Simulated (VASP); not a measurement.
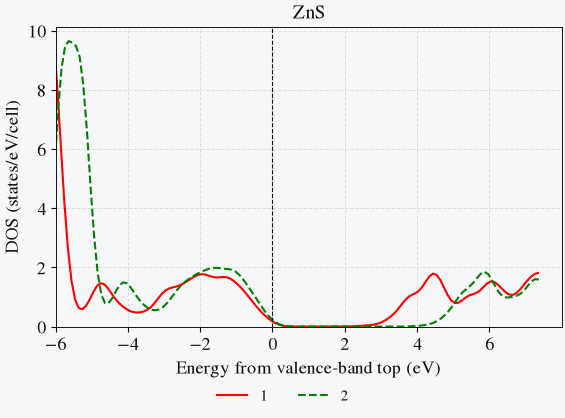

Total densities of states of zincblende ZnS, space group F-43m, 2 atoms in the primitive cell (cubic a = 5.361 Å), by two methods on the same cell. The DOS curves are built from the levels of the k mesh with Gaussians 0.55 eV wide, which also blur the band edges; ripples of that width can come from the mesh. Each is counted from its own valence-band top.

### Which curve is which? The methods: LDA, TB-mBJ.

1 is LDA; 2 is TB-mBJ. LDA gives a gap of 2.00 eV and TB-mBJ gives a gap of 3.79 eV.

Settings. LDA: VASP PAW LDA potentials, release 64 (Zn, S), no spin polarisation, no spin-orbit coupling, 10×10×10 k mesh, 520 eV cutoff, Gaussian smearing of 0.03 eV (VASP). TB-mBJ: VASP PAW PBE potentials, release 64 (Zn, S), no spin polarisation, no spin-orbit coupling, 10×10×10 k mesh, 520 eV cutoff, Gaussian smearing of 0.03 eV (VASP 6.6.1).

Gaps are the smallest over all k points computed. The cell was relaxed beforehand with PBEsol. TB-mBJ: the PAW data sets were made with another functional. TB-mBJ: this is a model potential built to give gaps, with no total energy. LDA, GGA and most meta-GGA functionals understate gaps.

Wall-clock times with 2 atoms in the input: LDA band structure, 49 s; TB-mBJ band structure, 2 min. They ran on one MPI rank of AMD EPYC 9R45 (Zen 5). Launch command: `mpirun -np 1 vasp_std > vasp.out`. The times give a sense of scale, and aren't a controlled comparison. The hosts were shared with other jobs, which can slow a run.
